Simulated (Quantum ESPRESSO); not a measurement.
# B5W2 (R-3m) in Quantum ESPRESSO: reference runs

Reference runs on B5W2: the cell as given.

Program: Quantum ESPRESSO 7.5. These are calculated values, not measurements. Logs are shortened: lines on timing, memory, paths and dates and some standing lists are left out, and cuts for length are marked.

## Step 1: The crystal as given

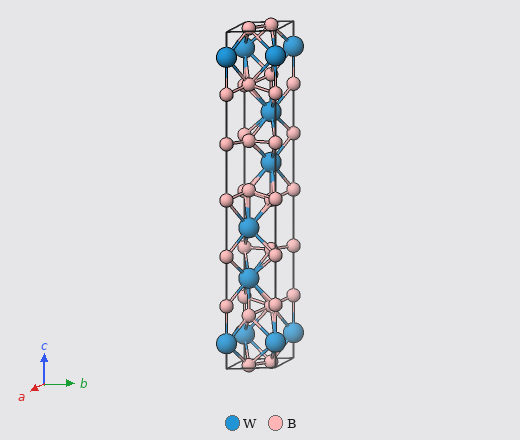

The structure, seen slightly off an axis (tungsten blue, boron pink).

## Step 2: Single point, PBE

File pw.in:

```
&CONTROL
  calculation = 'scf'
  prefix = 'pwscf'
  outdir = './tmp'
  pseudo_dir = './pseudo'
  tprnfor = .true.
  tstress = .true.
  disk_io = 'low'
/
&SYSTEM
  ibrav = 0
  nat = 7
  ntyp = 2
  ecutwfc = 55
  ecutrho = 440
  nbnd = 30
  occupations = 'smearing'
  smearing = 'fd'
  degauss = 0.00367493
/
&ELECTRONS
  conv_thr = 1.4d-09
  electron_maxstep = 120
  mixing_beta = 0.5
/
ATOMIC_SPECIES
W    183.8400 W_pbe_v1.2.uspp.F.UPF
B     10.8100 b_pbe_v1.4.uspp.F.UPF
CELL_PARAMETERS angstrom
   1.5055000000    0.8692008303    6.9766666667
  -1.5055000000    0.8692008303    6.9766666667
   0.0000000000   -1.7384016605    6.9766666667
ATOMIC_POSITIONS crystal
W      0.9250000000    0.9250000000    0.9250000000
W      0.0750000000    0.0750000000    0.0750000000
B      0.5000000000    0.5000000000    0.5000000000
B      0.6670000000    0.6670000000    0.6670000000
B      0.3330000000    0.3330000000    0.3330000000
B      0.8140000000    0.8140000000    0.8140000000
B      0.1860000000    0.1860000000    0.1860000000
K_POINTS automatic
10 10 10 0 0 0
```

File pp_density.in:

```
&INPUTPP
  prefix = 'pwscf'
  outdir = './tmp'
  filplot = 'density.dat'
  plot_num = 0
/
&PLOT
  nfile = 1
  filepp(1) = 'density.dat'
  iflag = 3
  output_format = 6
  fileout = 'density.cube'
/
```

File pp_potential.in:

```
&INPUTPP
  prefix = 'pwscf'
  outdir = './tmp'
  filplot = 'potential.dat'
  plot_num = 11
/
&PLOT
  nfile = 1
  filepp(1) = 'potential.dat'
  iflag = 3
  output_format = 6
  fileout = 'potential.cube'
/
```

Potentials or basis: SSSP 1.3 efficiency PBE.

Command:

```bash
$ OMP_NUM_THREADS=1 pw.x -in pw.in > pw.out
$ OMP_NUM_THREADS=1 pp.x -in pp_density.in > pp_density.out
$ OMP_NUM_THREADS=1 pp.x -in pp_potential.in > pp_potential.out
```

pw.out:

```text
This program is part of the open-source Quantum ESPRESSO suite
     for quantum simulation of materials; please cite
[... 9 lines left out ...]
     --------------------
     sticks:   dense  smooth     PW     G-vecs:    dense   smooth      PW
     Sum        2635    1327    443                57503    20433    3959

     Using Slab Decomposition

     bravais-lattice index     =            0
     lattice parameter (alat)  =      13.5871  a.u.
     unit-cell volume          =     369.6551 (a.u.)^3
     number of atoms/cell      =            7
     number of atomic types    =            2
     number of electrons       =        43.00
     number of Kohn-Sham states=           30
     kinetic-energy cutoff     =      55.0000  Ry
     charge density cutoff     =     440.0000  Ry
     scf convergence threshold =      1.4E-09
     mixing beta               =       0.5000
     number of iterations used =            8  plain     mixing
     Exchange-correlation=  SLA  PW   PBX  PBC
                           (   1   4   3   4   0   0   0)

     celldm(1)=  13.587107  celldm(2)=   0.000000  celldm(3)=   0.000000
     celldm(4)=   0.000000  celldm(5)=   0.000000  celldm(6)=   0.000000

     crystal axes: (cart. coord. in units of alat)
               a(1) = (   0.209388   0.120890   0.970331 )
               a(2) = (  -0.209388   0.120890   0.970331 )
               a(3) = (   0.000000  -0.241781   0.970331 )

     reciprocal axes: (cart. coord. in units 2 pi/alat)
               b(1) = (  2.387907  1.378659  0.343525 )
               b(2) = ( -2.387907  1.378659  0.343525 )
               b(3) = (  0.000000 -2.757317  0.343525 )

     PseudoPot. # 1 for W  read from file:
     W_pbe_v1.2.uspp.F.UPF
     Pseudo is Ultrasoft + core correction, Zval = 14.0
     Generated by new atomic code, or converted to UPF format
     Using radial grid of  923 points,  8 beta functions with:
                l(1) =   0
                l(2) =   0
                l(3) =   0
                l(4) =   1
                l(5) =   1
                l(6) =   2
                l(7) =   2
                l(8) =   3
     Q(r) pseudized with  6 coefficients,  rinner =    1.350   1.350   1.350
                                                       1.350   1.350   1.350
                                                       1.350

     PseudoPot. # 2 for B  read from file:
     b_pbe_v1.4.uspp.F.UPF
     Pseudo is Ultrasoft + core correction, Zval =  3.0
     Generated by new atomic code, or converted to UPF format
     Using radial grid of  781 points,  4 beta functions with:
                l(1) =   0
                l(2) =   0
                l(3) =   1
                l(4) =   1
     Q(r) pseudized with  8 coefficients,  rinner =    1.100   1.100   1.100

     atomic species   valence    mass     pseudopotential
     W                14.00   183.84000     W ( 1.00)
     B                 3.00    10.81000     B ( 1.00)

     12 Sym. Ops., with inversion, found

   Cartesian axes

     site n.     atom                  positions (alat units)
         1        W      tau(   1) = (  -0.0000000   0.0000000   2.6926682  )
         2        W      tau(   2) = (   0.0000000   0.0000000   0.2183244  )
         3        B      tau(   3) = (   0.0000000   0.0000000   1.4554963  )
         4        B      tau(   4) = (  -0.0000000   0.0000000   1.9416321  )
         5        B      tau(   5) = (   0.0000000   0.0000000   0.9693605  )
         6        B      tau(   6) = (  -0.0000000   0.0000000   2.3695480  )
         7        B      tau(   7) = (  -0.0000000   0.0000000   0.5414446  )

     number of k points=   116  Fermi-Dirac smearing, width (Ry)=  0.0037

     Number of k-points >= 100: set verbosity='high' to print them.

     Dense  grid:    57503 G-vectors     FFT dimensions: (  96,  96,  96)

     Smooth grid:    20433 G-vectors     FFT dimensions: (  72,  72,  72)

     Initial potential from superposition of free atoms

     starting charge      42.7979, renormalised to      43.0000

     negative rho (up, down):  1.246E-01 0.000E+00
     Starting wfcs are   46 randomized atomic wfcs

     Self-consistent Calculation

     iteration #  1     ecut=    55.00 Ry     beta= 0.50
     Davidson diagonalization with overlap
     ethr =  1.00E-02,  avg # of iterations =  2.0

     negative rho (up, down):  1.283E-01 0.000E+00

     total energy              =    -349.55145024 Ry
     estimated scf accuracy    <       1.22698044 Ry

     iteration #  2     ecut=    55.00 Ry     beta= 0.50
     Davidson diagonalization with overlap
     ethr =  2.85E-03,  avg # of iterations =  2.6

     negative rho (up, down):  1.317E-01 0.000E+00

     total energy              =    -349.68582470 Ry
     estimated scf accuracy    <       2.23506087 Ry

     iteration #  3     ecut=    55.00 Ry     beta= 0.50
     Davidson diagonalization with overlap
     ethr =  2.85E-03,  avg # of iterations =  2.3

     negative rho (up, down):  1.332E-01 0.000E+00

     total energy              =    -350.01847978 Ry
     estimated scf accuracy    <       0.60071008 Ry

     iteration #  4     ecut=    55.00 Ry     beta= 0.50
     Davidson diagonalization with overlap
     ethr =  1.40E-03,  avg # of iterations =  1.9

     negative rho (up, down):  1.354E-01 0.000E+00

     total energy              =    -350.09198346 Ry
     estimated scf accuracy    <       0.00379511 Ry

     iteration #  5     ecut=    55.00 Ry     beta= 0.50
     Davidson diagonalization with overlap
     ethr =  8.83E-06,  avg # of iterations =  5.3

     negative rho (up, down):  1.363E-01 0.000E+00

     total energy              =    -350.09338714 Ry
     estimated scf accuracy    <       0.00059053 Ry

     iteration #  6     ecut=    55.00 Ry     beta= 0.50
     Davidson diagonalization with overlap
     ethr =  1.37E-06,  avg # of iterations =  2.4

     negative rho (up, down):  1.366E-01 0.000E+00

     total energy              =    -350.09349915 Ry
     estimated scf accuracy    <       0.00002125 Ry

     iteration #  7     ecut=    55.00 Ry     beta= 0.50
     Davidson diagonalization with overlap
     ethr =  4.94E-08,  avg # of iterations =  2.3

     negative rho (up, down):  1.366E-01 0.000E+00

     total energy              =    -350.09350276 Ry
     estimated scf accuracy    <       0.00000049 Ry

     iteration #  8     ecut=    55.00 Ry     beta= 0.50
     Davidson diagonalization with overlap
     ethr =  1.15E-09,  avg # of iterations =  4.1

     negative rho (up, down):  1.365E-01 0.000E+00

     total energy              =    -350.09350298 Ry
     estimated scf accuracy    <       0.00000016 Ry

     iteration #  9     ecut=    55.00 Ry     beta= 0.50
     Davidson diagonalization with overlap
     ethr =  3.71E-10,  avg # of iterations =  2.4

     negative rho (up, down):  1.365E-01 0.000E+00

     total energy              =    -350.09350300 Ry
     estimated scf accuracy    <       0.00000011 Ry

     iteration # 10     ecut=    55.00 Ry     beta= 0.50
     Davidson diagonalization with overlap
     ethr =  2.46E-10,  avg # of iterations =  2.0

     negative rho (up, down):  1.365E-01 0.000E+00

     End of self-consistent calculation

     Number of k-points >= 100: set verbosity='high' to print the bands.

     the Fermi energy is    21.7065 ev

!    total energy              =    -350.09350302 Ry
     estimated scf accuracy    <          1.3E-09 Ry
     smearing contrib. (-TS)   =      -0.00104049 Ry
     internal energy E=F+TS    =    -350.09246253 Ry

     The total energy is F=E-TS. E is the sum of the following terms:
     one-electron contribution =     -15.50743106 Ry
     hartree contribution      =      37.26158640 Ry
     xc contribution           =     -98.34629471 Ry
     ewald contribution        =    -273.50032317 Ry

     convergence has been achieved in  10 iterations

     negative rho (up, down):  1.365E-01 0.000E+00

     Forces acting on atoms (cartesian axes, Ry/au):

     atom    1 type  1   force =     0.00000000    0.00000000   -0.01985334
     atom    2 type  1   force =    -0.00000000   -0.00000000    0.01985334
     atom    3 type  2   force =    -0.00000000   -0.00000000    0.00000000
     atom    4 type  2   force =    -0.00000000    0.00000000    0.01575982
     atom    5 type  2   force =     0.00000000   -0.00000000   -0.01575982
     atom    6 type  2   force =     0.00000000   -0.00000000    0.01301875
     atom    7 type  2   force =     0.00000000   -0.00000000   -0.01301875

     Total force =     0.040299     Total SCF correction =     0.000265

     Computing stress (Cartesian axis) and pressure

     negative rho (up, down):  1.365E-01 0.000E+00
          total   stress  (Ry/bohr**3)                   (kbar)     P=      280.71
   0.00198682  -0.00000000  -0.00000000          292.27       -0.00       -0.00
  -0.00000000   0.00198682  -0.00000000           -0.00      292.27       -0.00
   0.00000000  -0.00000000   0.00175100            0.00       -0.00      257.58

=------------------------------------------------------------------------------=
   JOB DONE.
=------------------------------------------------------------------------------=
```

pp_density.out:

```text
This program is part of the open-source Quantum ESPRESSO suite
     for quantum simulation of materials; please cite
         "P. Giannozzi et al., J. Phys.:Condens. Matter 21 395502 (2009);
         "P. Giannozzi et al., J. Phys.:Condens. Matter 29 465901 (2017);
         "P. Giannozzi et al., J. Chem. Phys. 152 154105 (2020);
     in publications or presentations arising from this work. More details at

     IMPORTANT: XC functional enforced from input :
     Exchange-correlation= PBE
                           (   1   4   3   4   0   0   0)
     Any further DFT definition will be discarded
     Please, verify this is what you really want

     G-vector sticks info
     --------------------
     sticks:   dense  smooth     PW     G-vecs:    dense   smooth      PW
     Sum        2635    1327    443                57503    20433    3959

     Using Slab Decomposition

     negative rho (up, down):  1.365E-01 0.000E+00

     Calling punch_plot, plot_num =   0
     Writing data to file  density.dat
     Reading data from file  density.dat

     Writing data to be plotted to file density.cube
     Plot Type: 3D                     Output format: Gaussian cube

=------------------------------------------------------------------------------=
   JOB DONE.
=------------------------------------------------------------------------------=
```

It took 11 min on 1 thread of Arm Neoverse V2, shared host; peak memory 0.6 GiB.

What came out:

| Quantity | Value |
| --- | --- |
| Free energy | -4763.2648 eV |
| Pressure | 28.1 GPa |
| Largest force | 0.510 eV/Å |
| Band gap on the k mesh | none (metal or under the smearing width) |

Forces in eV/Å, atoms in the order of the input:
```
W    0.000  0.000 -0.510
W    0.000  0.000  0.510
B    0.000  0.000  0.000
B    0.000  0.000  0.405
B    0.000  0.000 -0.405
B    0.000  0.000  0.335
B    0.000  0.000 -0.335
```

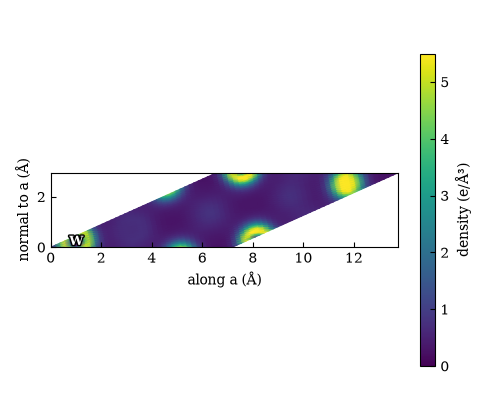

Electron density as the program wrote it (valence pseudo-density) in the ac plane at y = 0.075 (fractional), which holds W.

Caveat: a pressure of tens of GPa on the cell as given is suspect, and the run, the potentials or the cell itself is likely at fault.
